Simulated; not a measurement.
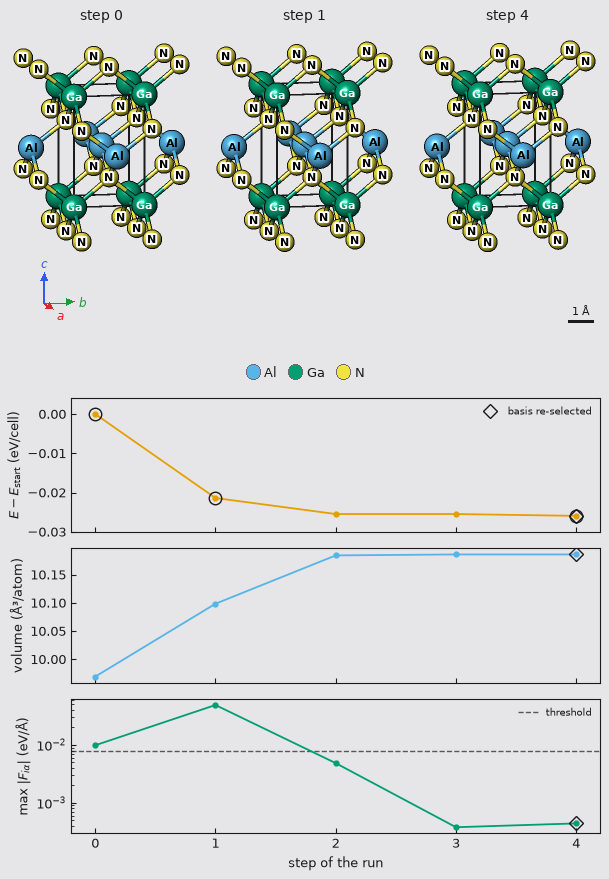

Frames of a relaxation of a crystal of AlGaN₂ (set up in P-4m2), marked on the history of the run. The picture is a ball-and-stick view of the cell of the calculation, seen slightly off an axis.

Case: biaxial strain in the a-b plane of -6.0 %; c and atoms relaxed.

Level of theory: DFT r2SCAN, scalar-relativistic, plane waves, PAW.

The input:
```yaml
crystal:
  lattice:
    - [2.9502148397, 0.0, 0.0]
    - [0.0, 2.9502148397, 0.0]
    - [0.0, 0.0, 4.5815615823]
  atoms:
    - { symbol: Al, position: [0.5, 0.5, 0.5] }
    - { symbol: Ga, position: [0.0, 0.0, 0.0] }
    - { symbol: "N", position: [0.5, 0.0, 0.7400282838] }
    - { symbol: "N", position: [0.0, 0.5, 0.2599717162] }
basis:
  ecutwfc: 500
kpoints:
  mp_grid: { grid: [8, 8, 6] }
hamiltonian:
  xc: r2scan
scf:
  occupations: { method: gaussian, width: 0.02 }
output:
  forces: true
  stress: true
  eigenvalues: true
relax:
  adjacent_minimum: "off"
  f_tol: 0.008
  max_steps: 40
  cell: { stress_tol: 0.015, fix: [a, b, gamma] }
```

Run as
```bash
dft run input.yaml --threads 1 --pin off --max-ram 2560MiB --backend cpu --events-out ev --progress --plain --runs-dir out
```

Question: Describe the path.

Answer: Over 3 accepted moves (4 points after the start) the energy falls by 25.9 meV per cell of the calculation. The largest force component goes from 0.0098 to 0.00044 eV/Å. The pressure goes from 20.82 to 14.59 GPa. At 1 point the geometry stayed and the basis and grid were re-selected for the new cell (energy shift of 0.5 meV per cell of the calculation at most each time). The atoms keep their places relative to the cell (all moves are under 0.005 Å). The drawn cell changes as follows: a = b unchanged at 2.950 Å, c 4.582 → 4.681 Å (+2.2 %); the volume changes by +2.2 %. Near-neighbour distances that change, for instance: Ga2–N3 1.896 → 1.911 Å, Al1–N3 1.840 → 1.855 Å. The space group stays P-4m2 (No. 115). Energy changes below include the shifts from bases selected anew. From step 0 to 1: volume +1.3 %, energy −21.4 meV per cell of the calculation. From step 1 to 4: volume +0.9 %, energy −4.5 meV per cell of the calculation.

```
step  E − E(0), meV/atom  largest force component, eV/Å  pressure, GPa  volume, Å³/atom                      note
   0                0.00                         0.0098          20.82            9.969                          
   1               -5.35                         0.0488          17.03           10.098                          
   2               -6.37                         0.0048          14.64           10.184                          
   3               -6.37                         0.0004          14.59           10.186                          
   4               -6.48                         0.0004          14.59           10.186  same geometry, new basis
```

The r2SCAN cell relaxation behind this (4 atoms in its input) needed 1.7 min (wall time) on one thread of Intel Xeon at 2.5 GHz (Skylake/Cascade Lake), with a peak memory of 0.49 GiB. The host was shared, so the time is rough. The program was a development build.
